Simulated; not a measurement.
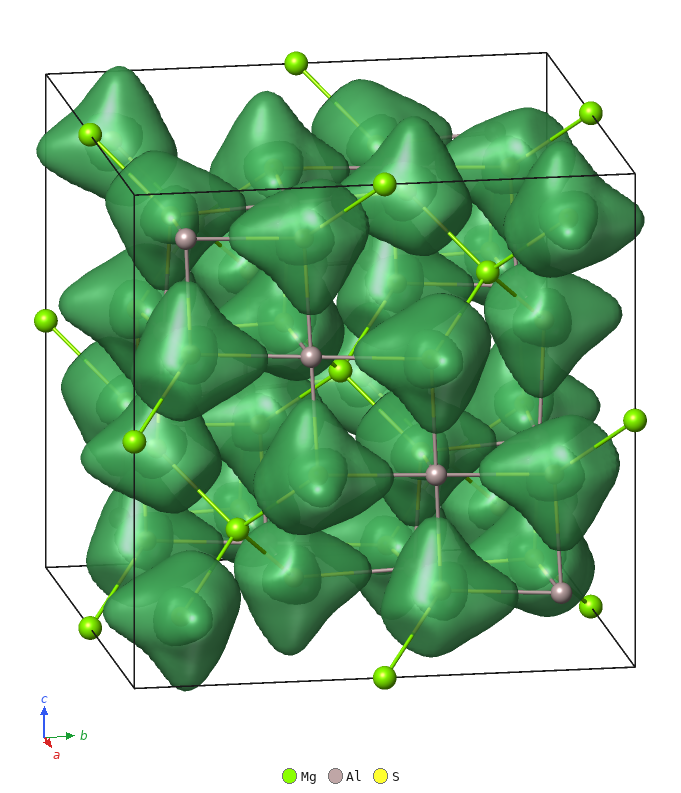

The picture shows: MgAl₂S₄. Isosurface of the electron localisation function at 0.75 (green), seen slightly off an axis. Only the valence region is drawn (cores and ρ < 0.01 e/Å³ removed). Sticks mark near contacts.

Space group Fd-3m; a cell that goes back to a database of computed crystals (as listed there, or changed since), not necessarily the ambient phase; started from the database_227 prototype, which need not be the ambient phase.

These are results of DFT PBE, scalar-relativistic, plane waves, PAW, not measurements.

Q: What do the ELF domains correspond to?

A: The surface consists of 32 regions on S in which the atom's valence shell and bonds are merged, counted in one cell of 56 atoms. Any copies at cell faces, edges or corners count once. Profiles from the grid: Mg–S (2.43 Å): the ELF peaks at about 0.95 in the valence shell of S, 0.9 Å from its nucleus, and falls to about 0.05 next to Mg: a closed-shell, largely ionic contact. Al–S (2.44 Å): the ELF peaks at about 0.90 in the valence shell of S, 0.9 Å from its nucleus, and is about 0.90 at the midpoint.

Q: Does the calculation make it a metal, or give it a gap?

A: It is gapped, with a Kohn–Sham gap of 2.5 eV at the computed k-points (the band edges may lie off the mesh, which would make the gap smaller).

Time and hardware: the PBE cell relaxation behind this (14 atoms in its input) took 30 s of wall time on one thread of Arm Neoverse V2, with a peak memory of 0.52 GiB. The command was `dft run input.yaml --threads 1 --pin off --max-ram 2560MiB --backend cpu --events-out ev --progress --plain --runs-dir out`. The host was shared with other jobs. The program was a development build.
